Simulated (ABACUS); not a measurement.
Single-point calculation at one volume of an equation of state of HfTe$_{2}$ (part 2 of 2)

HfTe$_{2}$ (3 atoms in the cell); Kohn-Sham DFT of a periodic cell, PBEsol, PseudoDojo NC SR 0.4.1 PBEsol standard, no spin polarisation (ABACUS 3.10.1); cutoff 1129.27 eV, 8×8×4 k-mesh, fermi-dirac of 0.05 eV. The structure derives from a Materials Project entry. It belongs to a series of runs on one base structure; here: volume scaled by 1.02.

Geometry of the input (Å; fractional positions):
```
4.0188  0.0000  0.0000
-2.0094  3.4804  0.0000
0.0000  0.0000  7.0789
Hf 0.0000  0.0000  0.0000
Te 0.6667  0.3333  0.7527
Te 0.3333  0.6667  0.2473
```

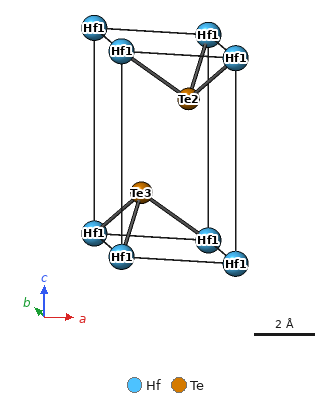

The input geometry (ball-and-stick view of the cell of the calculation, seen slightly off an axis; atoms are numbered from 1 in the order of the input). An atom can appear more than once, as a periodic image.

### The program's output, continued
```
----------------------------------------------------------
     Energy           Rydberg                 eV
----------------------------------------------------------
 E_KohnSham     -531.6258546896      -7233.1408278987
 E_Harris       -530.8030775452      -7221.9463705512
 E_Fermi        0.6227411887         8.4728285454
----------------------------------------------------------

 PW ALGORITHM --------------- ION=   1  ELEC=   3--------------------------------

 Density error is 0.0114466583666
                          Error Threshold = 0.000262864199423
----------------------------------------------------------
     Energy           Rydberg                 eV
----------------------------------------------------------
 E_KohnSham     -531.6511382895      -7233.4848289238
 E_Harris       -531.9524327865      -7237.5841508584
 E_Fermi        0.6489456838         8.8293589921
----------------------------------------------------------

 PW ALGORITHM --------------- ION=   1  ELEC=   4--------------------------------

 Density error is 5.44466129094e-05
                          Error Threshold = 2.60151326513e-05
----------------------------------------------------------
     Energy           Rydberg                 eV
----------------------------------------------------------
 E_KohnSham     -531.6527432294      -7233.5066652506
 E_Harris       -531.6155794345      -7233.0010258803
 E_Fermi        0.6431787638         8.7508960204
----------------------------------------------------------

 PW ALGORITHM --------------- ION=   1  ELEC=   5--------------------------------

 Density error is 7.54904729058e-06
                          Error Threshold = 1.23742302067e-07
----------------------------------------------------------
     Energy           Rydberg                 eV
----------------------------------------------------------
 E_KohnSham     -531.6527681282      -7233.5070040168
 E_Harris       -531.6290404563      -7233.1841724781
 E_Fermi        0.6433459314         8.7531704522
----------------------------------------------------------

 PW ALGORITHM --------------- ION=   1  ELEC=   6--------------------------------

 Density error is 1.02645417105e-06
                          Error Threshold = 1.71569256604e-08
----------------------------------------------------------
     Energy           Rydberg                 eV
----------------------------------------------------------
 E_KohnSham     -531.6527697709      -7233.5070263668
 E_Harris       -531.6619237080      -7233.6315720705
 E_Fermi        0.6436584106         8.7574219502
----------------------------------------------------------

 PW ALGORITHM --------------- ION=   1  ELEC=   7--------------------------------

 Density error is 2.73045631435e-08
                          Error Threshold = 2.33285038875e-09
----------------------------------------------------------
     Energy           Rydberg                 eV
----------------------------------------------------------
 E_KohnSham     -531.6527699567      -7233.5070288948
 E_Harris       -531.6524016417      -7233.5020177116
 E_Fermi        0.6436000720         8.7566282123
----------------------------------------------------------

 PW ALGORITHM --------------- ION=   1  ELEC=   8--------------------------------

 Density error is 2.34736067081e-09
                          Error Threshold = 6.20558253261e-11
----------------------------------------------------------
     Energy           Rydberg                 eV
----------------------------------------------------------
 E_KohnSham     -531.6527699700      -7233.5070290749
 E_KS(sigma->0) -531.6525425858      -7233.5039353547
 E_Harris       -531.6522752424      -7233.5002979611
 E_band         -53.7796491747       -731.7096652165
 E_one_elec     -257.5643859165      -3504.3432503358
 E_Hartree      140.9648663641       1917.9254003602
 E_xc           -125.7447948516      -1710.8457038223
 E_Ewald        -289.3080007977      -3936.2372878367
 E_entropy(-TS) -0.0004547683        -0.0061874403
 E_descf        0.0000000000         0.0000000000
 E_exx          0.0000000000         0.0000000000
 E_Fermi        0.6436097227         8.7567595164
----------------------------------------------------------

 charge density convergence is achieved
 final etot is -7233.5070291 eV
 EFERMI = 8.7567595164 eV

 STATE ENERGY(eV) AND OCCUPATIONS    NSPIN == 1
 1/9 kpoint (Cartesian) = 0.0000 0.0000 0.0000 (8463 pws)
       1       -54.3100     0.00781250
       2       -27.5979     0.00781250
       3       -27.5979     0.00781250
       4       -27.5949     0.00781250
       5       -27.5949     0.00781250
       6       -27.5764     0.00781250
       7       -27.5764     0.00781250
       8       -27.5755     0.00781250
       9       -27.5755     0.00781250
      10       -27.5652     0.00781250
      11       -27.5643     0.00781250
      12       -22.8625     0.00781250
      13       -22.8587     0.00781250
      14       -22.8587     0.00781250
      15       -3.25075     0.00781250
      16       -2.02548     0.00781250
      17        3.88340     0.00781250
      18        6.59653     0.00781250
      19        6.59653     0.00781250
      20        8.51437     0.00775168
      21        9.01995    4.02230e-05
      22        9.01995    4.02230e-05
      23        9.59630    3.98664e-10
      24        9.61858    2.55335e-10
      25        9.61858    2.55335e-10
      26        12.6035    3.02542e-36
      27        12.6532    1.11878e-36

 2/9 kpoint (Cartesian) = -0.031103 0.017958 0.0000 (8499 pws)
       1       -54.3098      0.0468750
       2       -27.5974      0.0468750
       3       -27.5973      0.0468750
       4       -27.5954      0.0468750
       5       -27.5944      0.0468750
       6       -27.5769      0.0468750
       7       -27.5767      0.0468750
       8       -27.5754      0.0468750
       9       -27.5753      0.0468750
      10       -27.5649      0.0468750
      11       -27.5640      0.0468750
      12       -22.8679      0.0468750
      13       -22.8606      0.0468750
      14       -22.8598      0.0468750
      15       -3.10037      0.0468750
      16       -1.98777      0.0468750
      17        4.07685      0.0468750
      18        6.23158      0.0468750
      19        6.64295      0.0468750
      20        7.67173      0.0468750
      21        8.41210      0.0468275
      22        8.52573      0.0464179
      23        9.47664    2.61901e-08
      24        10.1225    6.43176e-14
      25        10.1941    1.53705e-14
      26        12.1476    1.65309e-31
      27        12.5846    2.64796e-35

 3/9 kpoint (Cartesian) = -0.062207 0.035915 0.0000 (8539 pws)
       1       -54.3094      0.0468750
       2       -27.5968      0.0468750
       3       -27.5960      0.0468750
       4       -27.5960      0.0468750
       5       -27.5932      0.0468750
       6       -27.5776      0.0468750
       7       -27.5771      0.0468750
       8       -27.5757      0.0468750
       9       -27.5749      0.0468750
      10       -27.5641      0.0468750
      11       -27.5633      0.0468750
      12       -22.8899      0.0468750
      13       -22.8653      0.0468750
      14       -22.8533      0.0468750
      15       -2.69481      0.0468750
      16       -1.89511      0.0468750
      17        4.57844      0.0468750
      18        5.60301      0.0468750
      19        6.04621      0.0468750
      20        6.70434      0.0468750
      21        7.80232      0.0468750
      22        7.97833      0.0468750
      23        9.16865    1.23944e-05
      24        10.5967    4.89581e-18
      25        10.6641    1.27060e-18
      26        12.4954    1.57552e-34
      27        12.7406    1.16899e-36

 4/9 kpoint (Cartesian) = -0.093310 0.053873 0.0000 (8553 pws)
       1       -54.3090      0.0468750
       2       -27.5977      0.0468750
       3       -27.5951      0.0468750
       4       -27.5948      0.0468750
       5       -27.5919      0.0468750
       6       -27.5778      0.0468750
       7       -27.5773      0.0468750
       8       -27.5764      0.0468750
       9       -27.5746      0.0468750
      10       -27.5632      0.0468750
      11       -27.5625      0.0468750
      12       -22.9118      0.0468750
      13       -22.8699      0.0468750
      14       -22.8467      0.0468750
      15       -2.19585      0.0468750
      16       -1.80615      0.0468750
      17        4.30048      0.0468750
      18        5.42984      0.0468750
      19        5.59750      0.0468750
      20        6.64778      0.0468750
      21        7.09028      0.0468750
      22        7.53112      0.0468750
      23        8.94095     0.00114888
      24        10.9068    9.91088e-21
      25        11.0645    4.23123e-22
      26        12.2513    2.07839e-32
      27        13.0879    1.12414e-39

 5/9 kpoint (Cartesian) = 0.12441 0.21549 0.0000 (8536 pws)
       1       -54.3088      0.0234375
       2       -27.5982      0.0234375
       3       -27.5946      0.0234375
       4       -27.5944      0.0234375
       5       -27.5914      0.0234375
       6       -27.5775      0.0234375
       7       -27.5773      0.0234375
       8       -27.5771      0.0234375
       9       -27.5745      0.0234375
      10       -27.5629      0.0234375
      11       -27.5622      0.0234375
      12       -22.9208      0.0234375
      13       -22.8718      0.0234375
      14       -22.8440      0.0234375
      15       -1.92591      0.0234375
      16       -1.79172      0.0234375
      17        3.81767      0.0234375
      18        5.34575      0.0234375
      19        6.19434      0.0234375
      20        6.45704      0.0234375
      21        6.58545      0.0234375
      22        7.48079      0.0234375
      23        8.86111     0.00258674
      24        11.0098    6.31680e-22
      25        11.0251    4.64911e-22
      26        12.0791    3.25216e-31
      27        13.2412    2.62348e-41

 6/9 kpoint (Cartesian) = -0.031103 0.053873 0.0000 (8535 pws)
       1       -54.3095      0.0468750
       2       -27.5968      0.0468750
       3       -27.5966      0.0468750
       4       -27.5956      0.0468750
       5       -27.5937      0.0468750
       6       -27.5775      0.0468750
       7       -27.5770      0.0468750
       8       -27.5754      0.0468750
       9       -27.5751      0.0468750
      10       -27.5643      0.0468750
      11       -27.5635      0.0468750
      12       -22.8823      0.0468750
      13       -22.8652      0.0468750
      14       -22.8551      0.0468750
      15       -2.82136      0.0468750
      16       -1.92220      0.0468750
      17        4.43724      0.0468750
      18        5.81901      0.0468750
      19        6.44302      0.0468750
      20        6.72365      0.0468750
      21        7.57223      0.0468750
      22        8.27717      0.0468718
      23        9.56464    4.50553e-09
      24        10.3085    1.55817e-15
      25        10.6329    2.37060e-18
      26        12.1228    2.71705e-31
      27        12.6256    1.16541e-35

[... levels at 3 further k points ...]

------------------------------------------------------------------------------------------
 TOTAL-FORCE (eV/Angstrom)
------------------------------------------------------------------------------------------
                       Hf1         0.0000000000         0.0000000000         0.0000000000
                       Te1         0.0000000000         0.0000000000         0.1992631741
                       Te2         0.0000000000         0.0000000000        -0.1992631741
------------------------------------------------------------------------------------------

----------------------------------------------------------------
 TOTAL-STRESS (KBAR)
----------------------------------------------------------------
       -33.9304503629         0.0000000000         0.0000000000
         0.0000000000       -33.9304503620         0.0000000000
         0.0000000000        -0.0000000000       -21.5051834720
----------------------------------------------------------------
 TOTAL-PRESSURE: -29.788695 KBAR

 --------------------------------------------
 !FINAL_ETOT_IS -7233.5070290748781190 eV
 --------------------------------------------
```

### Standard output
```
ABACUS v3.10.14,Local thread limit: 256

               Atomic-orbital Based Ab-initio Computation at UStc

%%%%%%%%%%%%%%%%%%%%%%%%%%%%%%%%%%%%%%%%%%%%%%%%%%%%%%%%%%%%%%%%%%%%%%%%%%%%%%%%%%%%%%%%%%%%%%%%%%%%%%%%%
 Warning: the number of valence electrons in pseudopotential > 4 for Hf: [Xe] 4f14 5d2 6s2
 Warning: the number of valence electrons in pseudopotential > 6 for Te: [Kr] 4d10 5s2 5p4
 Pseudopotentials with additional electrons can yield (more) accurate outcomes, but may be less efficient.
 If you're confident that your chosen pseudopotential is appropriate, you can safely ignore this warning.
%%%%%%%%%%%%%%%%%%%%%%%%%%%%%%%%%%%%%%%%%%%%%%%%%%%%%%%%%%%%%%%%%%%%%%%%%%%%%%%%%%%%%%%%%%%%%%%%%%%%%%%%%

 UNIFORM GRID DIM        : 45 * 45 * 80
 UNIFORM GRID DIM(BIG)   : 45 * 45 * 80
 ---------------------------------------------------------
 Self-consistent calculations for electrons
 ---------------------------------------------------------
 SPIN    KPOINTS         PROCESSORS  THREADS
 1       35              4           4
 ---------------------------------------------------------
 Use plane wave basis
 ---------------------------------------------------------
 ELEMENT NATOM       XC
 Hf      1
 Te      2
 ---------------------------------------------------------
 Initial plane wave basis and FFT box
 ---------------------------------------------------------
 -------------------------------------------
 SELF-CONSISTENT :
 -------------------------------------------
 START CHARGE      : atomic
 ITER       ETOT/eV          EDIFF/eV         DRHO
 DA1     -7.23302224e+03   0.00000000e+00   1.1566e-01
 DA2     -7.23314083e+03  -1.18591392e-01   1.2686e-01
 DA3     -7.23348483e+03  -3.44001025e-01   1.1447e-02
 DA4     -7.23350667e+03  -2.18363268e-02   5.4447e-05
 DA5     -7.23350700e+03  -3.38766189e-04   7.5490e-06
 DA6     -7.23350703e+03  -2.23500321e-05   1.0265e-06
 DA7     -7.23350703e+03  -2.52802673e-06   2.7305e-08
 DA8     -7.23350703e+03  -1.80036933e-07   2.3474e-09
----------------------------------------------------------------
 TOTAL-STRESS (KBAR)
----------------------------------------------------------------
       -33.9304503629         0.0000000000         0.0000000000
         0.0000000000       -33.9304503620         0.0000000000
         0.0000000000        -0.0000000000       -21.5051834720
----------------------------------------------------------------
 TOTAL-PRESSURE: -29.788695 KBAR
```

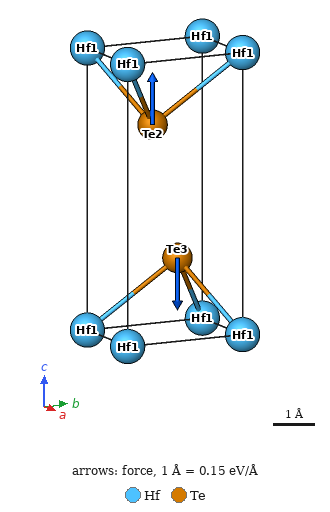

Forces on the atoms as blue arrows (ball-and-stick view of the cell of the calculation, seen slightly off an axis; atoms are numbered from 1 in the order of the input). The largest act on Te2, Te3 (0.20 eV/Å). The geometry is not a stationary point of this energy.
